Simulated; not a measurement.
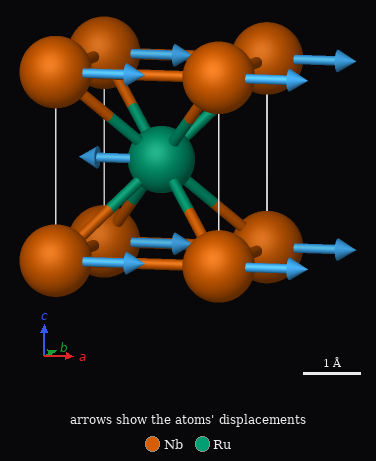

Lattice vibrations of crystalline NbRu at 1.02 times its rest volume, space group P4/mmm (No. 123), at the zone centre. The optical levels lie at 134, 149 (×2) cm⁻¹. One mode is drawn. The blue arrows give the relative displacements of the atoms. The picture is a ball-and-stick view of the cell of the calculation, seen slightly off an axis.

Level of theory: DFT LDA, scalar-relativistic, plane waves, PAW. (plane-wave cutoff 420 eV; k-point mesh 14 × 14 × 12; occupations fermi dirac; smearing width 0.15 eV; no spin polarisation)

The frequencies depend somewhat on the k-mesh and the smearing.

> To which level does it belong?

The level at 149 cm⁻¹. This is the E_u mode (doubly degenerate; one member of the set is drawn), the highest optical level, infrared-active by symmetry. The Nb sublattice moves against the Ru sublattice, along a; the kinetic energy is shared as Nb 52 %, Ru 48 %. In this calculation the crystal has no gap, so free carriers would screen its infrared response.

Time and hardware: the LDA phonon run behind this took 1.9 min (wall time) on one thread of Arm Neoverse V1, with a peak memory of 1 GiB. The command was `dft run input.yaml --threads 1 --pin off --max-ram 3072MiB --backend cpu --events-out ev --progress --plain --runs-dir out`. The host was shared, so the time is rough. The program was a development build.
